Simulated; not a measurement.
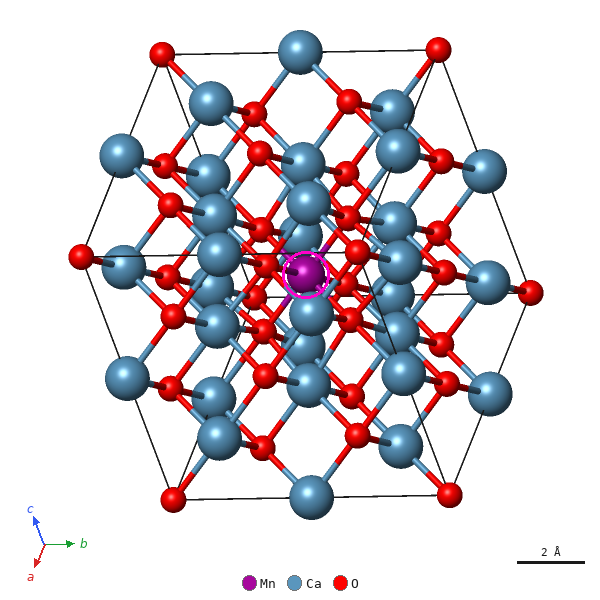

Drawn in the ball-and-stick manner and seen from a general direction. The lines enclose the supercell; boundary atoms appear with their images. The host is CaO, in a cell of 32 sites, and the cell carries a charge of +1. A ring marks the defect's site.

### Spot the defect.

Manganese on a calcium site (a substitutional impurity). It is bonded to six O in an octahedral arrangement at about 2.2 Å.

The numbers come from an electronic-structure code, DFT PBE, scalar-relativistic, plane waves, PAW, using a plane-wave cutoff of 420 eV, a 2×2×2 k-point grid, Gaussian smearing of 0.01 eV, collinear spins.

### Does the cell have a net magnetic moment?

Yes, a net moment of 4.0 μB per cell in this solution.

The atoms were relaxed in the host's cell with the program, DFT PBE, scalar-relativistic, plane waves, PAW.

The PBE relaxation behind this (32 atoms in its input) took 25 s on 4 threads of Arm Neoverse V1, with a peak memory of 1.6 GiB. The machine was shared, and the program was a development build.
